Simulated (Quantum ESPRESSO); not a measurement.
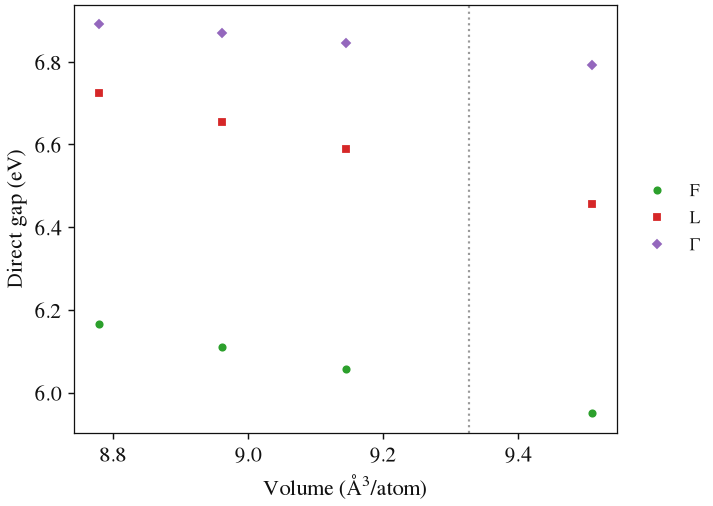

Direct gap at each named k point. In reduced coordinates of the cell that was run, F is (0.5, 0.5, 0) and L is (0.5, 0, 0). One run is left out (dotted line).

System: BN, space group R3m (No. 160), 2 atoms in the primitive cell. The cell is scaled at fixed shape and fractional positions. At 9.14 Å³/atom, a = 2.502 Å, c = 10.119 Å (hexagonal axes). Quantum ESPRESSO 7.5; r2SCAN, SG15 PBE 1.2, no spin polarisation, no spin-orbit coupling, 8×8×8 k mesh, 1197 eV cutoff.

| volume | F (eV) | L (eV) | Γ (eV) |
| --- | --- | --- | --- |
| 8.78 Å³/atom | 6.17 | 6.72 | 6.89 |
| 8.96 Å³/atom | 6.11 | 6.66 | 6.87 |
| 9.14 Å³/atom | 6.06 | 6.59 | 6.85 |
| 9.51 Å³/atom | 5.95 | 6.46 | 6.79 |

What does the missing run, at 9.33 Å³/atom, give?

Answer. Fits through the other points against the logarithm of the volume give 6.00 eV at F, 6.52 eV at L and 6.82 eV at Γ (straight lines). The run itself gives 6.00, 6.52 and 6.82 eV, within 0.01 eV of the estimates.

What are the deformation potentials dE/d ln V?

Answer. Straight lines against ln V have slopes of −2.7 eV at F, −3.3 eV at L and −1.2 eV at Γ.

The smallest gap over all k points computed is 4.93, 4.91, 4.88, 4.86 and 4.83 eV in turn; it lies up to 1.24 eV under the lowest value plotted. The potentials were made for another functional. LDA, GGA and most meta-GGA functionals understate gaps. The usual form of BN is layered hexagonal.

Cost: 5 timed runs behind this (r2SCAN single point; inputs of 2 atoms) took 66 to 79 s of wall time each (median 77 s), on 4 MPI ranks of Intel Xeon 6975P-C (Granite Rapids). Launch command: `OMP_NUM_THREADS=1 mpirun -n 4 pw.x -nk 4 -in pw.in > pw.out`. The hosts were shared, so the times are rough.
